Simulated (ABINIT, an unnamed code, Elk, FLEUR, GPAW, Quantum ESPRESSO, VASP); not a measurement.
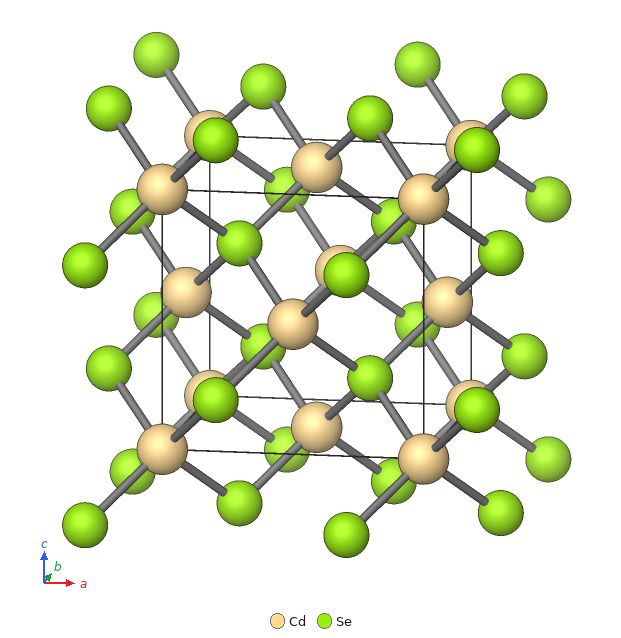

CdSe, zinc blende type, space group F-43m (No. 216), a = 6.141 Å, b = 6.141 Å, c = 6.141 Å, α = 90.00°, β = 90.00°, γ = 90.00° (28.94 Å³/atom). Crystal structure, ball-and-stick style, seen slightly off an axis. The wireframe shows the conventional unit cell. Every bond is drawn to its end, so some atoms lie outside the box. The cell is a structure listed in the Materials Project.

The cell was scaled uniformly, at fixed shape and fractional positions, in eight programs or potential sets. Alike in all runs: functional PBE; k mesh 8 × 8 × 8 on the run's cell of 2 atoms; occupations fermi-dirac, width 0.05 eV; no spin polarisation; no spin-orbit coupling.

Energies from ABINIT (JTH PAW PBE v2.0):

| volume (Å³/atom) | E − E(lowest point) (meV/atom) |
| --- | --- |
| 27.206 | 36.24 |
| 27.784 | 20.71 |
| 28.363 | 9.75 |
| 28.942 | 3.04 |
| 29.521 | 0.00 |
| 30.100 | 0.22 |
| 30.679 | 3.32 |

### Fit a third-order Birch-Murnaghan equation of state to these points.

V0 = 29.77 Å³/atom (a0 = 6.198 Å), B0 = 44.2 GPa and B0′ = 5.2. V0 lies 2.8 % above the volume of the cell as given.

The same fit in all programs:

| program | V0 (Å³/atom) | a0 (Å) | B0 (GPa) | B0′ |
| --- | --- | --- | --- | --- |
| ABINIT (JTH PAW PBE v2.0) | 29.77 | 6.198 | 44.2 | 5.2 |
| Elk (all-electron) | 29.74 | 6.197 | 44.7 | 4.7 |
| Quantum ESPRESSO (SSSP 1.3 efficiency) | 29.77 | 6.198 | 45.0 | 4.7 |
| FLEUR (all-electron) | 29.75 | 6.197 | 44.8 | 4.6 |
| VASP (PBE potentials, release 64 Cd, Se) | ? | ? | ? | ? |
| unnamed code (unnamed-code PAW soft_1) | 29.74 | 6.196 | 44.8 | 4.7 |
| GPAW (PAW data 1.2.1) | 29.61 | 6.187 | 45.4 | 4.7 |
| unnamed-code LAPW (all-electron) | 29.74 | 6.197 | 44.8 | 4.7 |

### What does VASP (PBE potentials, release 64 Cd, Se) give?

V0 = 29.90 Å³/atom, a0 = 6.207 Å, B0 = 44.7 GPa and B0′ = 4.7. The other rows span 29.61 to 29.77 Å³/atom and 44.2 to 45.4 GPa.

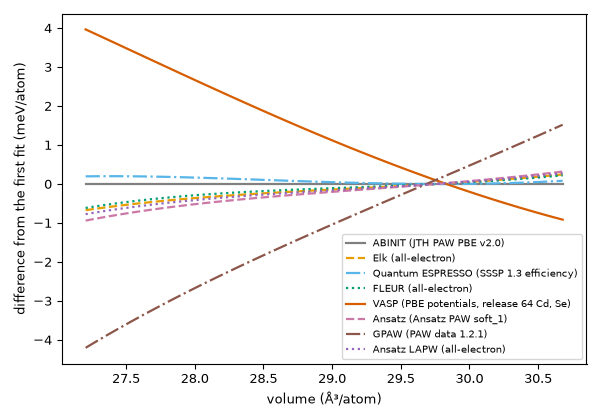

Each fitted curve, counted from its own minimum, less that of ABINIT (JTH PAW PBE v2.0). With one functional throughout, the spread comes from potentials, basis sets and numerical settings; B0′ is uncertain by a few tenths over so narrow a range.

Wall time of the runs with 2 atoms in the input, where recorded: PBE equation of state in the unnamed code (2 runs), 18 s to 2.5 min each on one thread. They ran on various AMD EPYC and Intel Xeon processors. The hosts were shared, and the unnamed code was a development build. Quantum ESPRESSO was version 7.5.
